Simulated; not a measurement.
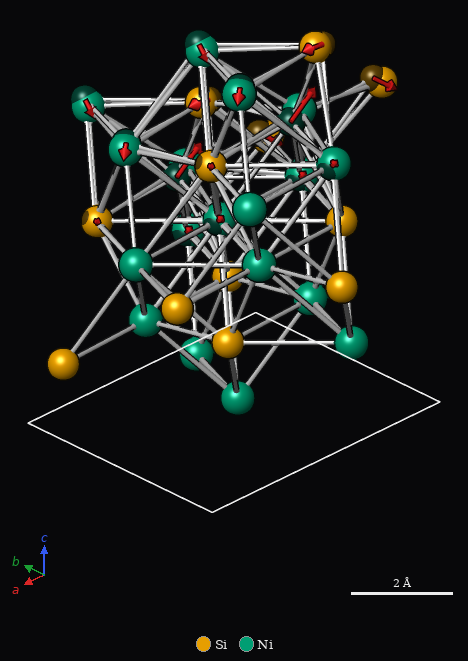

A constrained relaxation of a slab of composition Si2Ni3 (cut from the P6_3/mmc phase). The starting structure is drawn faded, the final one solid; red arrows show the displacements, 3 times their true length.

A ball-and-stick model of the 2 × 1 repeat of the cell, outlined in the plane, without the vacuum (origin shifted), seen from a free direction.

Case: clean slab, lower half held. The slab is the (1 0 1) face of SiNi2. 7 atoms are held fixed.

All numbers below come from DFT PBEsol, scalar-relativistic, plane waves, PAW.

The input:
```yaml
crystal:
  lattice:
    - [3.8684636528, 0.0, 0.0]
    - [-1.9342318264, 5.9498321242, 0.0]
    - [0.0, 0.0, 22.9986765919]
  atoms:
    - { symbol: Si, position: [0.020314959, 0.0406299181, 0.3695864832] }
    - { symbol: Ni, position: [0.6585254099, 0.3170508197, 0.3796182922] }
    - { symbol: Si, position: [0.2967358607, 0.5934717214, 0.3896501012] }
    - { symbol: Ni, position: [0.849577664, 0.699155328, 0.4297773371] }
    - { symbol: Ni, position: [0.4877881148, 0.9755762296, 0.4398091461] }
    - { symbol: Ni, position: [0.1259985656, 0.2519971312, 0.4498409551] }
    - { symbol: Si, position: [0.6788403689, 0.3576807378, 0.489968191] }
    - { symbol: Ni, position: [0.3170508197, 0.6341016395, 0.5] }
    - { symbol: Si, position: [0.9552612706, 0.9105225411, 0.510031809] }
    - { symbol: Ni, position: [0.5081030738, 0.0162061477, 0.5501590449] }
    - { symbol: Ni, position: [0.1463135247, 0.2926270493, 0.5601908539] }
    - { symbol: Ni, position: [0.7845239755, 0.569047951, 0.5702226629] }
    - { symbol: Si, position: [0.3373657788, 0.6747315576, 0.6103498988] }
    - { symbol: Ni, position: [0.9755762296, 0.9511524592, 0.6203817078] }
    - { symbol: Si, position: [0.6137866804, 0.2275733608, 0.6304135168] }
basis:
  ecutwfc: 420
kpoints:
  mp_grid: { grid: [8, 5, 1] }
hamiltonian:
  xc: pbesol
scf:
  occupations: { method: gaussian, width: 0.1 }
output:
  forces: true
  eigenvalues: true
  write_density: true
  write_potential: true
  elf: true
  volumetric_format: npy
relax:
  adjacent_minimum: "off"
  f_tol: 0.03
  max_steps: 70
  constraints: [{ sites: [0, 1, 2, 3, 4, 5, 6] }]
efield:
  axis: 3
  dipole_correction: true
  ramp_width: 0.04
```

Command:
```bash
dft run input.yaml --threads 4 --pin off --max-ram 10240MiB --backend cpu --events-out ev --progress --plain --runs-dir out
```

**Atoms of which element are displaced furthest, and by how much?**

Nickel: up to 0.37 Å, against 0.21 Å for silicon.

**What happened in the run?**

The atom that moves furthest is Ni12 (0.37 Å at 34° to the normal (+c side)). Largest moves by element: Ni 0.37 Å, Si 0.21 Å. The cell doesn't change. Some distances before and after: Si13–Si15 3.322 → 2.947 Å, Si9–Ni12 2.458 → 2.760 Å, Ni8–Ni12 2.549 → 2.739 Å, Ni12–Si15 2.458 → 2.283 Å. Bond angles that change, for instance: Ni14–Si15–Ni14 98.7° → 102.5°, Ni11–Si15–Ni14 128.0° → 131.1°, Ni10–Si15–Ni14 64.0° → 66.5°. The energy falls by 0.383 eV per cell of the calculation in 5 accepted moves (6 points after the start). Largest force component left free by the constraints: 0.95 eV/Å at the start, 0.014 eV/Å at the end. 1 step only repeated the SCF at the same geometry. Cost: 4.1 min on 4 threads of Intel(R) Xeon(R) Platinum 8488C (Sapphire Rapids) (shared host), peak memory 2 GiB.

Limits of the set-up: an element that often carries a moment was run without spin polarisation.
